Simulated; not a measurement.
## Electronic structure of Co in real space

Input

```
crystal:
  lattice:
    - [0.0, 3.4725261122, 3.2051416015]
    - [3.4725261122, 0.0, 3.2051416015]
    - [3.4725261122, 3.4725261122, 0.0]
  atoms:
    - { symbol: Co, position: [0.25, 0.25, 0.25], spin: 2.05 }
    - { symbol: Co, position: [0.0, 0.0, 0.0], spin: 2.05 }
    - { symbol: Co, position: [0.625, 0.625, 0.125], spin: 1.96 }
    - { symbol: Co, position: [0.625, 0.125, 0.625], spin: 1.96 }
    - { symbol: Co, position: [0.125, 0.625, 0.625], spin: 1.96 }
    - { symbol: Co, position: [0.625, 0.625, 0.625], spin: 1.96 }
basis:
  ecutwfc: 520.0
kpoints:
  mp_grid: { grid: [12, 12, 12] }
hamiltonian:
  xc: pbe
  pseudopotentials: { kind: paw, paw: { folder: soft_1 } }
scf:
  occupations: { method: gaussian, width: 0.15 }
output:
  forces: true
  stress: true
  eigenvalues: true
  populations: true
  write_density: true
  write_potential: true
  elf: true
  volumetric_format: npy
magnetization:
  spin_polarized: true
```

Command:

```sh
dft run input.yaml --threads 4 --pin off --max-ram 8192MiB --backend cpu --events-out ev --progress --plain --runs-dir out
```

Below, planes, directions and counts refer to the conventional cell (a = 4.91 Å, b = 4.91 Å, c = 6.41 Å, α = 90.00°, β = 90.00°, γ = 90.00°).

Space group I4₁/amd; a point of a scan over the structure, not its minimum; a cell that goes back to a database of computed crystals (as listed there, or changed since), not necessarily the ambient phase; computed pressure about −16 GPa in this cell; the SCF solution may not be the lowest one; PAW files of the earlier set (soft_1); spin-polarised.

Method: DFT PBE, scalar-relativistic, plane waves, PAW.

In a PAW calculation such maps are meaningful between the atoms, not at the nuclei.

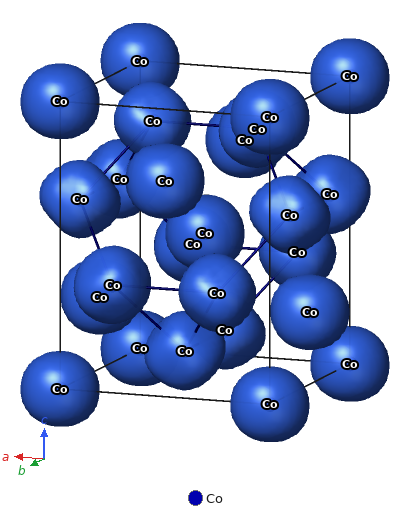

Figure 1. Isosurfaces of the spin density (up minus down) at +0.1 (blue) and −0.1 e/Å³ (red), seen at an oblique angle. Sticks mark near contacts.

**Where is the spin, and how is it ordered?**

The largest spin moments sit on Co: +1.9 μB (×12) in one cell of 12 atoms: parallel moments (a ferromagnetic arrangement) in this solution. The cell of the calculation (6 atoms) carries 10.8 μB of net spin moment. Only one sign reaches the isovalue.

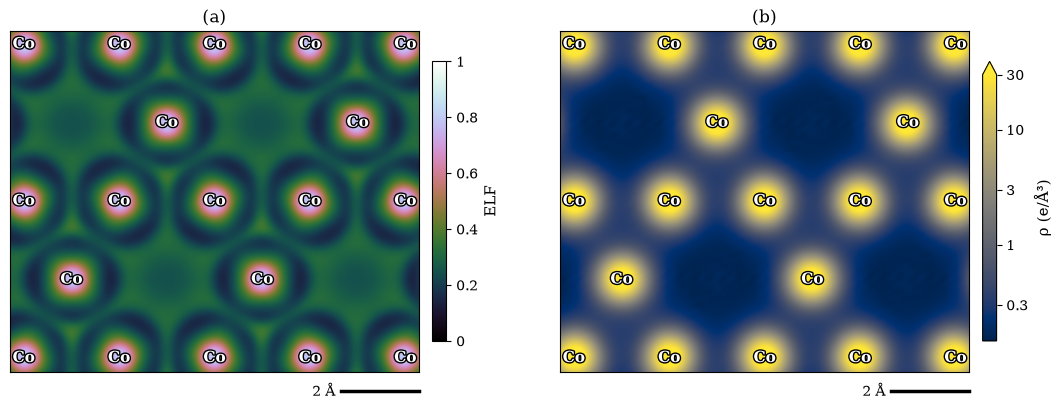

Figure 2. (a) ELF; (b) valence charge density (pseudo) on the (101̄) plane of the conventional cell.

**Interpret the plot.**

- The section cuts through Co sites.
- Co–Co (2.36 Å): ρ is about 0.41 e/Å³ halfway; the ELF is about 0.25 at the midpoint; no shared electron pair shows on this line.
- Co–Co (2.46 Å): ρ at the midpoint is about 0.36 e/Å³; the ELF is about 0.25 at the midpoint: no shared electron pair shows on this line.
- Between the atoms the lowest density in this plane is 0.15 e/Å³.
- The features right at Co lie inside the PAW spheres, where the map follows smoothed inner orbitals and isn't to be read closely.

The PBE single point behind this (6 atoms in its input) took 31 s on 4 threads of Intel Xeon 6975P-C (Granite Rapids), with a peak memory of 1.7 GiB. The host was shared, and the program was a development build.
